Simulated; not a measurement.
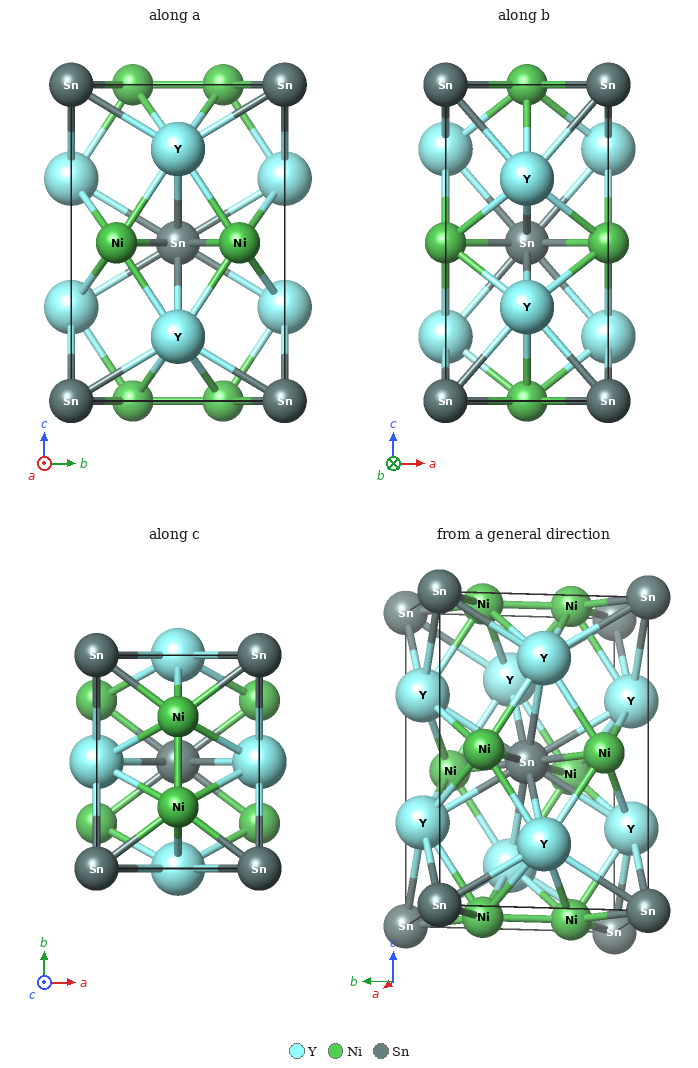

Shown here is a ball-and-stick view of the crystal, taken along the a axis, along the b axis, along the c axis and from a general direction. Atoms at the boundary of the conventional unit cell (the box) are drawn once for each face, edge or corner they touch.

Contacts drawn as bonds: Ni–Ni up to 2.65 Å, Ni–Sn up to 3.00 Å, Ni–Y up to 3.30 Å, Sn–Y up to 3.37 Å (cut-off distances).

### What ratio of elements does the structure have?

Y2Ni2Sn. The cell holds 4 Y, 4 Ni, 2 Sn, counting shared atoms by their share.

### Which Bravais lattice does it have?

Body-centred orthorhombic.

### State the space group and its number.

Immm (No. 71), with Y on 4j, Ni on 4h and Sn on 2a.

### How many neighbours does Sn have, and of what kind?

Each Sn has eight Y and four Ni.

### Does the bonding give isolated units, chains, sheets or a framework?

The bonds build a three-dimensional framework.

The cell started as a structure listed in the Materials Project. Earlier steps of the study may have refined or changed the cell and positions. It was set up as input for a calculation with the program.

Cost: the revPBE+U single point behind this (5 atoms in its input) lasted 0.36 s of wall time on one thread (processor not recorded). Command: `dft run input.yaml --threads 1 --pin off --max-ram 1331MiB --backend cpu --events-out ev --progress --plain --runs-dir out`. The program was a development build.
